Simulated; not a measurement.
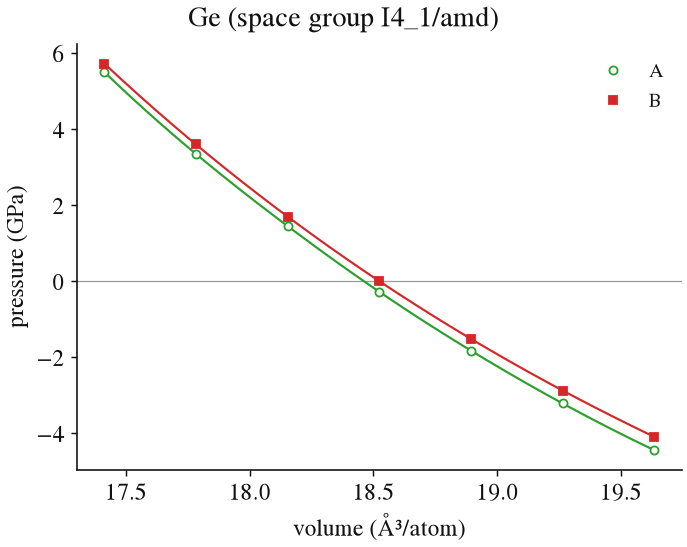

Plotted: pressure against volume, with one curve for each functional, for Ge (space group I4_1/amd). The labels are replaced by letters. In alphabetical order the cases are: HSE06; PBE0.

Computed with an electronic-structure code: plane-wave DFT, no spin polarisation; energies at scaled volumes of the given cell, shape and fractions fixed, counted from the fit's minimum, third-order Birch-Murnaghan fit. All runs: no spin polarisation.

k mesh 6×6×6; occupations Fermi–Dirac; smearing width 0.05 eV; potentials built-in PAW; wave cutoff 420 eV; density cutoff 1680 eV.

Which letter stands for which functional?

A: PBE0; B: HSE06.

Limits of the calculation: coarse k mesh; the atomic fractions, and in a volume scan the shape, are frozen while scaling, which makes layered, chain and framework solids too stiff.

Time and hardware: 16 timed runs behind this (inputs of 2 atoms) needed 15 s to 2.8 min of wall time each (median 20 s), on 2 threads of AMD EPYC 7R13 (Zen 3), plus one NVIDIA H100 GPU for 14 of the runs. The hosts were shared, and the program was a development build.
